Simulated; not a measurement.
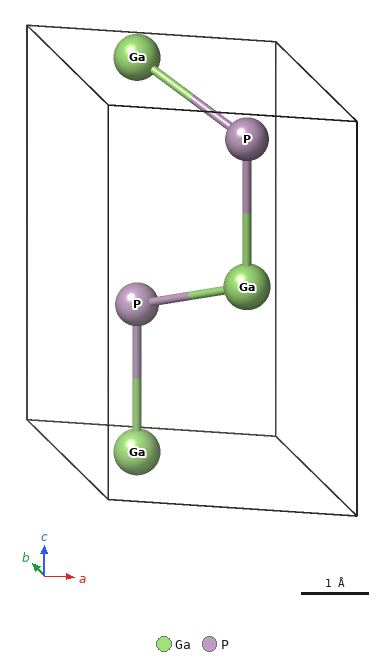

Lattice vibrations of a crystal of GaP, at the zone centre. The picture is a ball-and-stick view of the cell of the calculation, seen slightly off an axis.

Computed with an electronic-structure code, DFT PBEsol, scalar-relativistic, plane waves, PAW.

Input file:
```yaml
crystal:
  lattice:
    - [3.8327800562, 0.0, 0.0]
    - [-1.9163900281, 3.3192848958, 0.0]
    - [0.0, 0.0, 6.3185017491]
  atoms:
    - { symbol: Ga, position: [0.6666666667, 0.3333333333, 0.5000621915] }
    - { symbol: Ga, position: [0.3333333333, 0.6666666667, 6.21915e-05] }
    - { symbol: P, position: [0.6666666667, 0.3333333333, 0.8739378085] }
    - { symbol: P, position: [0.3333333333, 0.6666666667, 0.3739378085] }
basis:
  ecutwfc: 420
kpoints:
  mp_grid: { grid: [12, 12, 4] }
hamiltonian:
  xc: pbesol
scf:
  occupations: { method: fixed }
output:
  eigenvalues: true
phonons:
  method: dfpt
  dielectric: true
  rigid_motions: translations
  raman: true
  eigenvectors: true
```

Run as
```bash
dft run input.yaml --threads 1 --pin off --max-ram 4096MiB --backend cpu --events-out ev --progress --plain --runs-dir out
```

Frequencies are those without the non-analytic (LO–TO) term.

Give the spectrum at this point.

The calculation's cell holds 4 atoms, so there are 9 optical modes, in 6 levels. The optical modes span 2E₂ + 2B₁ + A₁ + E₁. No level is unstable.

| level | symmetry | frequency (cm⁻¹) | activity |
| --- | --- | --- | --- |
| 1 | E₂ | 75 | Raman-active |
| 2 | B₁ | 228 | silent |
| 3 | E₂ | 349 | Raman-active |
| 4 | A₁ | 355 | infrared- and Raman-active |
| 5 | E₁ | 358 | infrared- and Raman-active |
| 6 | B₁ | 366 | silent |

The modes drawn as arrows (one member of each degenerate set):

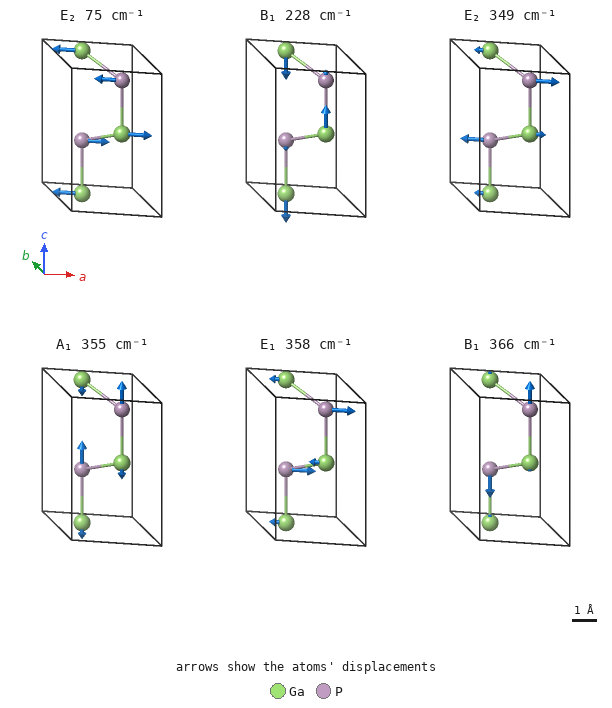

The PBEsol phonon run behind this took 11 min of wall time on one thread of AMD EPYC 9R45 (Zen 5), with a peak memory of 2.2 GiB. The host was shared with other jobs. The program was a development build.
